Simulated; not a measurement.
## Ti2C: single-point calculation (part 2 of 2)

Ti2C (slab, 24 atoms in the cell); DFT PBE, scalar-relativistic, plane waves, PAW, no spin polarisation; cutoff 420 eV, 7×7×1 k-mesh, Gaussian smearing of 0.1 eV. The structure derives from a Materials Project entry. It belongs to a series of runs on one base structure; here: (1 1 0) slab cut from the bulk.

Geometry of the input (Å; fractional positions):
```
5.1451  0.0000  0.0000
-1.8480  5.0109  0.0000
0.0000  0.0000  25.7923
Ti 0.2641  0.2547  0.2908
Ti 0.7359  0.7453  0.2908
C  0.5000  0.0000  0.2908
Ti 0.2641  0.7547  0.3506
Ti 0.7359  0.2453  0.3506
C  0.5000  0.5000  0.3506
Ti 0.2641  0.2547  0.4103
Ti 0.7359  0.7453  0.4103
C  0.5000  0.0000  0.4103
Ti 0.2641  0.7547  0.4701
Ti 0.7359  0.2453  0.4701
C  0.5000  0.5000  0.4701
Ti 0.2641  0.2547  0.5299
Ti 0.7359  0.7453  0.5299
C  0.5000  0.0000  0.5299
Ti 0.2641  0.7547  0.5897
Ti 0.7359  0.2453  0.5897
C  0.5000  0.5000  0.5897
Ti 0.2641  0.2547  0.6494
Ti 0.7359  0.7453  0.6494
C  0.5000  0.0000  0.6494
Ti 0.2641  0.7547  0.7092
Ti 0.7359  0.2453  0.7092
C  0.5000  0.5000  0.7092
```

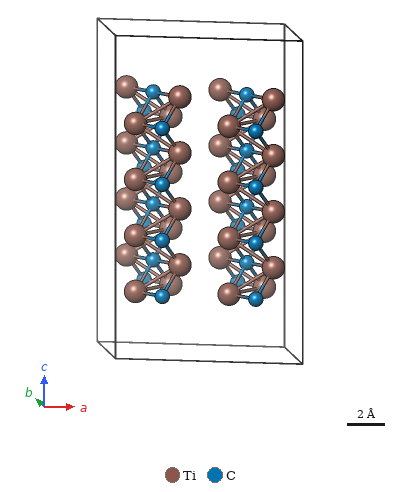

Figure 1. The input geometry (ball-and-stick view of the 2 × 1 repeat of the cell, with the vacuum cut short, seen slightly off an axis). An atom can appear more than once, as a periodic image.

What the program printed, continued:
```
SCF iter   1: F=—  HF=-42008.323896 eV  |F-HF|=—  |Δ(HF+E_count)|=         —  Δρ=7.79e-3  dr2=3.74e0  ethr=1.77e-3  p=0.000 e·Å  D=1.03e-13 V/Å  ΔV_dip=-0.00 eV  dr2_dipole=5.00e-7  V_vac-E_F(+/−)=3.32/3.32 eV  ⟨swp⟩=7.9  Hψ=15354  notcnv=0
efield: sawtooth ramp at fractional position 0.9800 (placed from the atoms, in the widest stretch of the axis that holds none; the zero of the levels goes with the place), width 0.0400; the density the first Hamiltonian is built on has a dipole p = 0.000 e·Å; the dipole correction subtracts the counter field D = 1.03e-13 V/Å, which shifts the + side's vacuum level by -0.00 eV against the − side's; the planar-averaged density in the ramp window peaks in size at 6.4e-5 e/Å³
preconditioner: auto → LDOS  [metal: Δε(μ)=0.006 eV  Ē_g=4.586 eV  σ=0.100 eV  W_gap=0.03  n_scr=122 (ndim 8)  ℏωp=14.1 eV  f_vac=0.458  D(μ)=23.25/eV (n_scr^D=170)  β→1.0]
SCF iter   2: F=—  HF=-42008.239579 eV  |F-HF|=—  |Δ(HF+E_count)|=   8.43e-2  Δρ=3.59e-3  dr2=2.77e-1  ethr=1.67e-3  p=0.000 e·Å  D=4.11e-6 V/Å  ΔV_dip=-0.00 eV  dr2_dipole=2.30e-6  V_vac-E_F(+/−)=3.12/3.12 eV  ⟨swp⟩=2.0  Hψ=4182  notcnv=0  defer=210
SCF iter   3: F=—  HF=-42008.228450 eV  |F-HF|=—  |Δ(HF+E_count)|=   1.11e-2  Δρ=1.48e-3  dr2=3.75e-2  ethr=1.24e-4  p=0.000 e·Å  D=3.76e-6 V/Å  ΔV_dip=-0.00 eV  dr2_dipole=2.37e-9  V_vac-E_F(+/−)=3.13/3.13 eV  ⟨swp⟩=2.0  Hψ=4564  notcnv=0  defer=248
SCF iter   4: F=—  HF=-42008.226549 eV  |F-HF|=—  |Δ(HF+E_count)|=   1.90e-3  Δρ=3.36e-4  dr2=1.08e-3  ethr=1.67e-5  p=0.000 e·Å  D=3.04e-6 V/Å  ΔV_dip=-0.00 eV  dr2_dipole=6.97e-11  V_vac-E_F(+/−)=3.11/3.11 eV  ⟨swp⟩=2.0  Hψ=4290  notcnv=0  defer=248
SCF iter   5: F=—  HF=-42008.226655 eV  |F-HF|=—  |Δ(HF+E_count)|=   1.06e-4  Δρ=1.23e-4  dr2=2.36e-4  ethr=4.84e-7  p=0.000 e·Å  D=1.96e-6 V/Å  ΔV_dip=-0.00 eV  dr2_dipole=1.12e-8  V_vac-E_F(+/−)=3.10/3.10 eV  ⟨swp⟩=3.1  Hψ=5679  notcnv=0  defer=248
SCF iter   6: F=—  HF=-42008.226716 eV  |F-HF|=—  |Δ(HF+E_count)|=   6.09e-5  Δρ=6.79e-5  dr2=7.10e-5  ethr=1.06e-7  p=0.000 e·Å  D=8.09e-7 V/Å  ΔV_dip=-0.00 eV  dr2_dipole=1.72e-9  V_vac-E_F(+/−)=3.10/3.10 eV  ⟨swp⟩=2.1  Hψ=4791  notcnv=0  defer=248
SCF iter   7: F=—  HF=-42008.226802 eV  |F-HF|=—  |Δ(HF+E_count)|=   8.55e-5  Δρ=2.73e-5  dr2=1.44e-5  ethr=3.17e-8  p=0.000 e·Å  D=2.38e-7 V/Å  ΔV_dip=-0.00 eV  dr2_dipole=1.04e-11  V_vac-E_F(+/−)=3.09/3.09 eV  ⟨swp⟩=2.0  Hψ=4595  notcnv=0  defer=179
SCF iter   8: F=—  HF=-42008.226805 eV  |F-HF|=—  |Δ(HF+E_count)|=   3.78e-6  Δρ=1.18e-5  dr2=1.43e-6  ethr=6.44e-9  p=0.000 e·Å  D=2.61e-8 V/Å  ΔV_dip=-0.00 eV  dr2_dipole=1.15e-11  V_vac-E_F(+/−)=3.09/3.09 eV  ⟨swp⟩=2.4  Hψ=4279  notcnv=0  defer=179
SCF iter   9: F=—  HF=-42008.226806 eV  |F-HF|=—  |Δ(HF+E_count)|=   9.07e-7  Δρ=5.73e-6  dr2=3.32e-7  ethr=6.41e-10  p=-0.000 e·Å  D=-1.28e-8 V/Å  ΔV_dip=0.00 eV  dr2_dipole=5.57e-11  V_vac-E_F(+/−)=3.09/3.09 eV  ⟨swp⟩=2.2  Hψ=4424  notcnv=0  defer=179
SCF iter  10: F=-42008.226807 eV  HF=-42008.226807 eV  |F-HF|=1.35e-7  |Δ(HF+E_count)|=   7.81e-7  Δρ=2.19e-6  dr2=2.44e-8  ethr=4.46e-11  p=-0.000 e·Å  D=-1.10e-8 V/Å  ΔV_dip=0.00 eV  dr2_dipole=2.91e-12  V_vac-E_F(+/−)=3.09/3.09 eV  ⟨swp⟩=23.4  Hψ=26938  notcnv=0
SCF 1 converged in 10 iterations: F = -42008.226807 eV  dr2 = 2.44e-8
  greatest PAW one-centre occupation: 0.999 electrons in one spin orbital (limit 2), on the Ti atom at site 13 (counted from 0), in its partial waves of l = 0
WARN: The output density's exchange-correlation potential varies sharply where the density is thin. Do not read a vacuum level from v_tot or v_xc, or from such a field of the output density. On a cell that repeats whose density bears no net charge and no dipole along the vacuum's axis use v_es (v_loc + v_h of the components); under efield.dipole_correction with no amplitude use v_es + v_field, which holds any external_charges[].barrier, or the levels of the report's work_function block, which leave it out; under a non-zero efield.amplitude the vacuum is tilted and has no level; on a cell that repeats and bears such a dipole with no correction it is tilted too, and efield.dipole_correction with no amplitude gives each side of its ramp a level where efield: is served; in a cell that repeats whose density bears a net charge (total_charge, or a fill off its count) it is curved and has none; of a slab under crystal.periodic whose density bears no net charge use v_es, which has a level on each side, short of where the two are joined; of another it falls or rises all the way out and has none; of a slab beside external_charges read slab_vacuum_level instead, which it has where they leave it neutral. The grid or the basis barely resolves most such structure, and the values can differ between equally converged runs; as a rule a tighter scf.convergence.dr2_threshold does not remove it. Where the density itself ripples (under the LDA too) a higher basis.ecutwfc lessens it. The files hold the spikes' plane waves up to the density's cutoff. Files: v_tot_of_output_density and the like, and their columns of v_z.tsv (output.write_potential); v_xc_of_output_density and the like, and their columns of v_comp_z.tsv (output.write_potential_components). Measured: with its Gaussian average of σ = 0.25 Å subtracted twice, the exchange-correlation potential is over 0.1 eV at 2856 of the grid points where the equally averaged density (valence and model cores) is under 1e-3 e/Å³, and 0.750 eV at the most among them, at an averaged density of 2.0e-7 e/Å³. The input density's (outcome.potential() and, of a run that writes arrays, v_tot and v_xc) is over 0.1 eV, so measured, at 90 points of its own thin density, 0.165 eV at the most. See output.write_potential in the manual, Limitations
SCF converged after 10 iterations
Free energy (F): -42008.226807 eV
Harris-Foulkes:  -42008.226807 eV  (|F-HF|=1.35e-7)
Internal energy: -42008.107645 eV  (E = F + TS)
E sigma→0 (E₀):  -42008.167226 eV
Entropy (-TS):   -0.119162 eV (-4.965 meV/atom)
Fermi energy:    4.822298 eV
Dipole field:    D = 0.000001 V/Å  (p = 0.000005 e·Å, saw-weighted, corrected)
Work function:   Φ+ = 3.0914 eV   Φ− = 3.0915 eV
Levels:          The Fermi level and band energies are counted from a zero that moves with the ramp; work functions are not
--- Per-component energies (eV) ---
  E_band       = -4255.623686
  E_kinetic    = 5056.989082
  E_local      = -221692.617609  (includes V_loc(G=0)·N_el)
  E_nonlocal   = 330.190477
  E_hartree    = 108626.252615
  E_xc         = -1945.615961
  E_vxc        = -2429.873703  (∫ρ·V_xc dr)
  E_paw        = -17545.414787  (= ΣΔE_a)
  E_vpaw       = -2772.819898  (= ΣTr[D̂ρ^β])
  E_aug_tail   = 0.002125  (compensation charges beyond the density's cutoff)
  E_efield     = 0.000000  (sawtooth field / dipole correction)
  E_vefield    = 0.000000  (∫n·V_field dr)
  E_ewald      = 85162.106413
  E_smearing   = -0.119162  (= −TS)
  E_closure    = 0.000000  (closes the sum)
  Σ components = -42008.226807   (vs F -42008.226807, Δ=0.00e0)
--- Forces (eV/Å), atoms counted from 1 ---
  atom   1  Ti     1.01170627    -0.29649008     0.66122754
  atom   2  Ti    -1.01170627     0.29649008     0.66122754
  atom   3  C      0.00000000    -0.00000000     0.13821829
  atom   4  Ti    -0.06489422     0.14545400    -0.38170391
  atom   5  Ti     0.06489422    -0.14545400    -0.38170391
  atom   6  C      0.00000000     0.00000000    -0.66254291
  atom   7  Ti     0.09033079     0.15368867    -0.00172388
  atom   8  Ti    -0.09033079    -0.15368867    -0.00172388
  atom   9  C      0.00000000    -0.00000000     0.00408782
  atom  10  Ti     0.00556947     0.04490719     0.04781341
  atom  11  Ti    -0.00556947    -0.04490719     0.04781341
  atom  12  C     -0.00000000     0.00000000    -0.05057463
  atom  13  Ti     0.00556945     0.04490720    -0.04781348
  atom  14  Ti    -0.00556945    -0.04490720    -0.04781348
  atom  15  C      0.00000000     0.00000000     0.05057446
  atom  16  Ti     0.09033069     0.15368866     0.00172377
  atom  17  Ti    -0.09033069    -0.15368866     0.00172377
  atom  18  C      0.00000000    -0.00000000    -0.00408786
  atom  19  Ti    -0.06489443     0.14545393     0.38170357
  atom  20  Ti     0.06489443    -0.14545393     0.38170357
  atom  21  C      0.00000000    -0.00000000     0.66254275
  atom  22  Ti     1.01170559    -0.29649055    -0.66122772
  atom  23  Ti    -1.01170559     0.29649055    -0.66122772
  atom  24  C      0.00000000    -0.00000000    -0.13821816
  max |Σ_I F_I| component: 1.62e-6 eV/Å
--- Stress (GPa, compression-positive) ---
       -2.748682       1.120706       0.000000
        1.120706      -2.278862      -0.000000
        0.000000      -0.000000      -1.167104
  P = ⅓ Tr σ = -2.0649 GPa (-20.649 kbar)
--- Band table (eV; the first three rows and the last of 25) ---
  k-point 0: bands = ["-52.2920", "-52.2920", "-52.2590", "-52.2590", "-51.9042", "-51.8768", "-51.8496", "-51.8327", "-51.8261", "-51.8185", "-51.8115", "-51.8091", "-51.8079", "-51.8055", "-51.8032", "-51.8025", "-28.7751", "-28.7750", "-28.7249", "-28.7249", "-28.6324", "-28.6324", "-28.5141", "-28.5136", "-28.5065", "-28.5051", "-28.4570", "-28.3912", "-28.3823", "-28.3615", "-28.3368", "-28.3359", "-28.3286", "-28.2993", "-28.2863", "-28.2544", "-28.2217", "-28.2174", "-28.2146", "-28.1624", "-28.1605", "-28.1360", "-28.1257", "-28.1022", "-28.0726", "-28.0707", "-28.0585", "-28.0507", "-28.0441", "-28.0431", "-28.0254", "-28.0228", "-28.0208", "-28.0168", "-27.9990", "-27.9890", "-27.9804", "-27.9781", "-27.9736", "-27.9518", "-27.9480", "-27.9376", "-27.9197", "-27.9129", "-6.4301", "-6.0759", "-5.5983", "-5.1939", "-5.0611", "-5.0255", "-4.5539", "-4.5529", "-0.0330", "0.1608", "0.4241", "0.5937", "0.6189", "0.6491", "1.0017", "1.0290", "1.0417", "1.2788", "1.6134", "1.6294", "1.6585", "1.7802", "1.9698", "1.9738", "2.0695", "2.2754", "2.3017", "2.3688", "2.3724", "2.4454", "2.5414", "2.5503", "2.6864", "3.0769", "3.4236", "3.4250", "3.6337", "3.7286", "3.9254", "3.9754", "4.2114", "4.2947", "4.4124", "4.6588", "4.7546", "4.7944", "4.9379", "5.0469", "5.0650", "5.1082", "5.1406", "5.2800", "5.3183", "5.3893", "5.4214", "5.4410", "5.5071", "5.5132", "5.6049", "5.6161", "5.6432", "5.8185", "5.8214", "5.9531", "6.0977", "6.1564", "6.2543", "6.2897", "6.4618", "6.4713", "6.5805", "6.6221"]
  k-point 1: bands = ["-52.2906", "-52.2906", "-52.2603", "-52.2603", "-51.9008", "-51.8740", "-51.8478", "-51.8366", "-51.8257", "-51.8219", "-51.8117", "-51.8095", "-51.8078", "-51.8054", "-51.8033", "-51.8033", "-28.7727", "-28.7726", "-28.7270", "-28.7270", "-28.6221", "-28.6221", "-28.5140", "-28.5137", "-28.5003", "-28.4991", "-28.4478", "-28.3808", "-28.3760", "-28.3493", "-28.3491", "-28.3474", "-28.3211", "-28.3127", "-28.2681", "-28.2556", "-28.2472", "-28.2135", "-28.1856", "-28.1693", "-28.1579", "-28.1321", "-28.1295", "-28.1066", "-28.0803", "-28.0638", "-28.0617", "-28.0576", "-28.0442", "-28.0325", "-28.0297", "-28.0249", "-28.0219", "-28.0156", "-28.0005", "-27.9949", "-27.9850", "-27.9772", "-27.9757", "-27.9569", "-27.9538", "-27.9422", "-27.9309", "-27.9286", "-6.3596", "-6.0187", "-5.5637", "-5.2035", "-5.1076", "-5.0622", "-4.5687", "-4.5651", "0.0145", "0.2344", "0.4369", "0.5233", "0.5584", "0.7148", "0.8511", "0.9686", "1.3073", "1.3215", "1.5916", "1.6607", "1.7565", "1.7814", "1.9069", "1.9288", "2.0101", "2.1553", "2.3208", "2.3444", "2.3820", "2.4714", "2.5035", "2.5036", "3.0133", "3.1712", "3.4122", "3.4955", "3.6311", "3.7717", "3.9196", "3.9714", "4.1567", "4.2062", "4.3473", "4.4917", "4.5907", "4.7255", "4.8688", "5.0116", "5.0458", "5.0531", "5.2102", "5.3359", "5.3390", "5.3758", "5.4183", "5.4345", "5.4967", "5.5098", "5.6107", "5.6244", "5.6430", "5.8525", "5.8851", "5.9294", "5.9870", "6.0628", "6.2698", "6.2811", "6.3421", "6.4354", "6.4799", "6.5687"]
  k-point 2: bands = ["-52.2870", "-52.2870", "-52.2638", "-52.2638", "-51.8912", "-51.8663", "-51.8471", "-51.8429", "-51.8306", "-51.8255", "-51.8126", "-51.8114", "-51.8064", "-51.8056", "-51.8052", "-51.8037", "-28.7674", "-28.7673", "-28.7319", "-28.7319", "-28.5939", "-28.5938", "-28.5152", "-28.5150", "-28.4869", "-28.4863", "-28.4233", "-28.3824", "-28.3803", "-28.3667", "-28.3559", "-28.3268", "-28.3010", "-28.3000", "-28.2784", "-28.2420", "-28.2388", "-28.2143", "-28.1740", "-28.1665", "-28.1457", "-28.1404", "-28.1258", "-28.1078", "-28.0909", "-28.0814", "-28.0641", "-28.0540", "-28.0479", "-28.0401", "-28.0373", "-28.0313", "-28.0258", "-28.0212", "-28.0114", "-27.9981", "-27.9846", "-27.9825", "-27.9773", "-27.9763", "-27.9697", "-27.9664", "-27.9482", "-27.9406", "-6.1630", "-5.8614", "-5.4766", "-5.3220", "-5.1711", "-5.1645", "-4.6022", "-4.5933", "0.1567", "0.3761", "0.3933", "0.4274", "0.5553", "0.7401", "0.8969", "0.9119", "1.4118", "1.4190", "1.5417", "1.6328", "1.6803", "1.7796", "1.8157", "1.8698", "2.0381", "2.2920", "2.3055", "2.3297", "2.4182", "2.4873", "2.5178", "2.6067", "3.3256", "3.3476", "3.3973", "3.5941", "3.6926", "3.7680", "3.8637", "3.9742", "3.9922", "4.0503", "4.2564", "4.3649", "4.4950", "4.5529", "4.7032", "4.8087", "4.9270", "5.0029", "5.1022", "5.2041", "5.2264", "5.2591", "5.3022", "5.3804", "5.4835", "5.5852", "5.6306", "5.7029", "5.7449", "5.8674", "5.9004", "5.9910", "6.0547", "6.0789", "6.1591", "6.2531", "6.3298", "6.3385", "6.3924", "6.4928"]
  k-point 24: bands = ["-52.2865", "-52.2865", "-52.2637", "-52.2637", "-51.8820", "-51.8602", "-51.8410", "-51.8313", "-51.8307", "-51.8260", "-51.8211", "-51.8179", "-51.8129", "-51.8111", "-51.8080", "-51.8079", "-28.7685", "-28.7683", "-28.7338", "-28.7338", "-28.5902", "-28.5902", "-28.5117", "-28.5114", "-28.4838", "-28.4836", "-28.3827", "-28.3826", "-28.3600", "-28.3560", "-28.3473", "-28.3402", "-28.3257", "-28.3088", "-28.2893", "-28.2634", "-28.2511", "-28.2233", "-28.1855", "-28.1783", "-28.1524", "-28.1348", "-28.1191", "-28.0986", "-28.0908", "-28.0698", "-28.0657", "-28.0529", "-28.0466", "-28.0464", "-28.0338", "-28.0249", "-28.0192", "-28.0149", "-28.0090", "-28.0033", "-28.0006", "-27.9906", "-27.9903", "-27.9839", "-27.9659", "-27.9656", "-27.9341", "-27.9278", "-6.1749", "-5.8816", "-5.4895", "-5.1877", "-5.1006", "-5.0602", "-4.5328", "-4.5297", "-0.4194", "0.0791", "0.3545", "0.4054", "0.4733", "0.6008", "0.7832", "0.8558", "1.3305", "1.4232", "1.5646", "1.6897", "1.7384", "1.8157", "1.8491", "1.9448", "2.0400", "2.2118", "2.2695", "2.2762", "2.5608", "2.5716", "2.6557", "2.7224", "3.5309", "3.5663", "3.6647", "3.7544", "3.8117", "3.8292", "3.9141", "3.9468", "3.9920", "4.1746", "4.1783", "4.3184", "4.4250", "4.5907", "4.8143", "4.8680", "4.9001", "4.9409", "5.0782", "5.1123", "5.1443", "5.2728", "5.3002", "5.3571", "5.3590", "5.4802", "5.5187", "5.5363", "5.7564", "5.7780", "5.9588", "6.0199", "6.0349", "6.2218", "6.2599", "6.2733", "6.3514", "6.4091", "6.5386", "6.6228"]
```

Results in brief:

- outcome: converged
- electrons treated: 224
- free energy: −42008.2268 eV
- work function, top face: 3.09 eV
- work function, bottom face: 3.09 eV
- Fermi energy: 4.822 eV
- gap on the k-point mesh: none (metallic)
- work function (upper face): 3.09 eV
- largest force (length of the vector): 1.244 eV/Å
- hardware: 2 threads of AMD EPYC (Zen 5), 32 GiB of memory available, shared host
- wall time: 66 s (CPU time 2.2 min)
- peak memory: 2.3 GiB

Notes:

Warnings of the run: the exchange-correlation potential is rough where the density is thin.
